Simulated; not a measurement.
# BW2 (I4/mcm): further runs, part 2 of 2

Earlier steps stand in the parts before.

## Step 4: Band structure, r2SCAN

input.yaml

```yaml
crystal:
  lattice:
    - [-2.784, 2.784, 2.372]
    - [2.784, -2.784, 2.372]
    - [2.784, 2.784, -2.372]
  atoms:
    - { symbol: W, position: [0.8308, 0.6692, 0.5] }
    - { symbol: W, position: [0.3308, 0.8308, 0.1616] }
    - { symbol: W, position: [0.1692, 0.3308, 0.5] }
    - { symbol: W, position: [0.6692, 0.1692, 0.8384] }
    - { symbol: B, position: [0.75, 0.75, 0.0] }
    - { symbol: B, position: [0.25, 0.25, 0.0] }
kpoints:
  mp_grid: { grid: [7, 7, 7] }
  band_path:
    path:
      - [0.0, 0.0, 0.0]
      - [0.0, 0.0, 0.5]
      - [-0.5, 0.5, 0.5]
      - [0.0, 0.0, 0.0]
      - [0.4314808966, 0.4314808966, -0.4314808966]
      - [0.25, 0.25, 0.25]
      - [0.0, 0.5, 0.0]
      - [-0.4314808966, 0.5685191034, 0.4314808966]
    npoints: 10
scf:
  occupations: { method: fermi_dirac, width: 0.05 }
hamiltonian:
  xc: r2scan
  pseudopotentials: { kind: all_electron, lapw: { basis_error: 0.002 } }
output:
  forces: true
  stress: true
  eigenvalues: true
```

Potentials or basis: all-electron LAPW, scalar-relativistic.

The run is started by

```
dft run input.yaml --threads 4 --pin off --max-ram 12288MiB --backend cpu --events-out ev --progress --plain --runs-dir out
```

Log:

```text
Warning: RAYON_NUM_THREADS=4 ignored (pool sized by the plan → 4); use --threads N
LAPW: plane waves up to 8.640 Å⁻¹, error target 2.0e-3 eV per atom; small_component_spin mean_spin; B in spheres of 1.052 Å, 5 of its electrons in bands, Dirac shells []; W in spheres of 1.332 Å, 44 of its electrons in bands, Dirac shells [] (how accurate: hamiltonian.pseudopotentials.lapw.basis_error, Limitations)
[... 70 lines left out ...]
  k-point 2: bands = ["-398.3279", "-398.3279", "-398.3279", "-398.3279", "-398.3118", "-398.3118", "-398.3118", "-398.3118", "-398.2896", "-398.2896", "-398.2896", "-398.2896", "-209.8742", "-209.8742", "-209.8742", "-209.8742", "-209.8473", "-209.8473", "-209.8473", "-209.8473", "-209.8447", "-209.8447", "-209.8447", "-209.8447", "-209.8293", "-209.8293", "-209.8293", "-209.8293", "-209.8184", "-209.8184", "-209.8184", "-209.8184", "-150.0044", "-150.0042", "-48.6935", "-48.6255", "-48.5633", "-48.5420", "-12.7286", "-12.6652", "-12.6546", "-12.5685", "-12.5340", "-12.3345", "-12.2759", "-12.1951", "-11.9357", "-11.8686", "-11.7498", "-11.7118", "-1.4819", "-1.4818", "-1.4757", "-1.4753", "-1.4638", "-1.4622", "-1.4612", "-1.4601", "-1.4601", "-1.4588", "-1.4532", "-1.4517", "-1.4514", "-1.4475", "-1.4472", "-1.4429", "-1.4382", "-1.4327", "-1.4311", "-1.4278", "-1.4260", "-1.4197", "-1.4194", "-1.4169", "-1.3938", "-1.3892", "-1.3865", "-1.3818", "15.2524", "19.1777", "19.8678", "21.1293", "22.0193", "22.9303", "23.1813", "23.2003", "23.5210", "23.7055", "24.1233", "24.2481", "26.2919", "26.8460", "27.0016", "27.0856", "27.2482", "29.7953", "30.0846", "31.2840", "31.3857", "31.4416", "32.3473", "32.3707", "32.7888", "33.2063", "34.3813", "35.1439", "35.6221", "35.9104", "37.7622", "37.8002", "38.8575", "39.0677"]
  k-point 39: bands = ["-398.3279", "-398.3279", "-398.3279", "-398.3279", "-398.3118", "-398.3118", "-398.3118", "-398.3118", "-398.2896", "-398.2896", "-398.2896", "-398.2896", "-209.8742", "-209.8742", "-209.8742", "-209.8742", "-209.8473", "-209.8473", "-209.8473", "-209.8473", "-209.8447", "-209.8447", "-209.8447", "-209.8447", "-209.8293", "-209.8293", "-209.8293", "-209.8293", "-209.8184", "-209.8184", "-209.8184", "-209.8184", "-150.0044", "-150.0042", "-48.6326", "-48.6257", "-48.5948", "-48.5718", "-12.9690", "-12.7397", "-12.6973", "-12.4633", "-12.4377", "-12.3637", "-12.0939", "-12.0762", "-11.8762", "-11.8724", "-11.8205", "-11.8061", "-1.4859", "-1.4824", "-1.4779", "-1.4689", "-1.4687", "-1.4680", "-1.4614", "-1.4614", "-1.4560", "-1.4560", "-1.4549", "-1.4493", "-1.4479", "-1.4472", "-1.4455", "-1.4392", "-1.4387", "-1.4386", "-1.4246", "-1.4223", "-1.4145", "-1.4142", "-1.4127", "-1.4080", "-1.4024", "-1.4023", "-1.3985", "-1.3917", "17.4224", "19.1452", "19.9532", "19.9606", "20.9956", "22.0937", "22.5179", "23.3356", "23.6495", "24.5497", "24.6529", "24.9645", "25.3737", "25.9824", "26.5162", "27.5334", "27.8227", "27.9588", "29.0271", "29.8078", "30.2157", "30.4293", "30.8130", "31.7348", "32.6750", "34.1031", "34.3656", "36.5810", "36.9731", "38.1373", "38.7193", "39.2402", "40.4690", "40.6720"]
```

It took 25 s on 4 threads of Intel Xeon 6975P-C (Granite Rapids), shared host; peak memory 1.2 GiB.

Results:

| Property | Result |
| --- | --- |
| Free energy | -1758358.9496 eV |
| Pressure | 0.1 GPa |
| Largest force | 0.096 eV/Å |
| Band gap along the path | none (metal or under the smearing width) |

Forces on the atoms (eV/Å):
```
W    0.068 -0.068  0.000
W   -0.068 -0.068  0.000
W   -0.068  0.068  0.000
W    0.068  0.068  0.000
B    0.000  0.000  0.000
B    0.000  0.000  0.000
```

Stress tensor (GPa, compression positive):
```
-0.30  0.00  0.00
 0.00 -0.30  0.00
 0.00  0.00  0.89
```

Levels at the corners of the path, in eV from the Fermi level:
| point | band 91 | band 92 | band 93 | band 94 | band 95 | band 96 |
| --- | --- | --- | --- | --- | --- | --- |
| Γ | -1.57 | -1.08 | -0.03 | 0.86 | 0.86 | 1.57 |
| X | -1.21 | -0.57 | -0.56 | 0.35 | 0.41 | 0.76 |
| M | -2.03 | -2.03 | -1.06 | 0.08 | 0.08 | 0.31 |
| Γ | -1.57 | -1.08 | -0.03 | 0.86 | 0.86 | 1.57 |
| Z | -2.00 | -1.33 | -1.07 | -0.34 | -0.34 | 0.72 |
| P | -2.24 | -2.24 | 0.16 | 0.16 | 1.62 | 1.62 |
| N | -1.91 | -1.91 | 0.33 | 0.33 | 2.06 | 2.06 |
| Z1 | -2.00 | -1.33 | -1.07 | -0.34 | -0.34 | 0.72 |

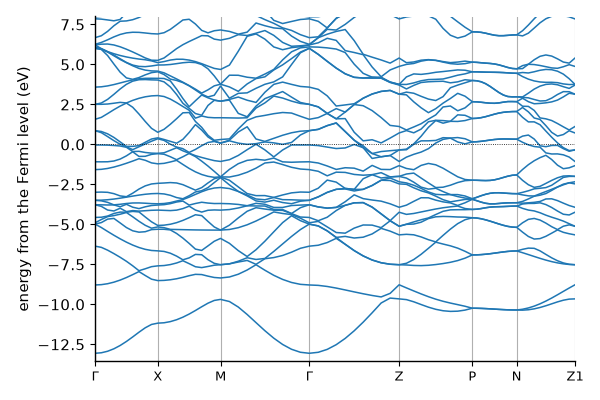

Bands along the path. Deeper bands lie below the picture.

Caveat: spin-orbit coupling is left out, which moves the levels of the heavy elements.

## Step 5: Overview

```tsv
level	pressure (GPa)	largest force (eV/Å)
PBEsol	-3.4	0.11
LDA	-9.3	0.14
r2SCAN	0.1	0.10
```

Alike in all rows: task band structure; potentials or basis all-electron LAPW, scalar-relativistic; no spin polarisation; cell as given; k mesh 7 × 7 × 7; cutoff (eV) 284; smearing fermi-dirac 0.05 eV; basis error allowed 0.002 eV/atom.

The pressure there spans -9.3 GPa (LDA) to 0.1 GPa (r2SCAN); a positive pressure means that this level wants a larger cell, a negative one a smaller.

Caveats: spin-orbit coupling is left out, which moves the levels of the heavy elements.

Compare energies only between runs with the same functional and basis.
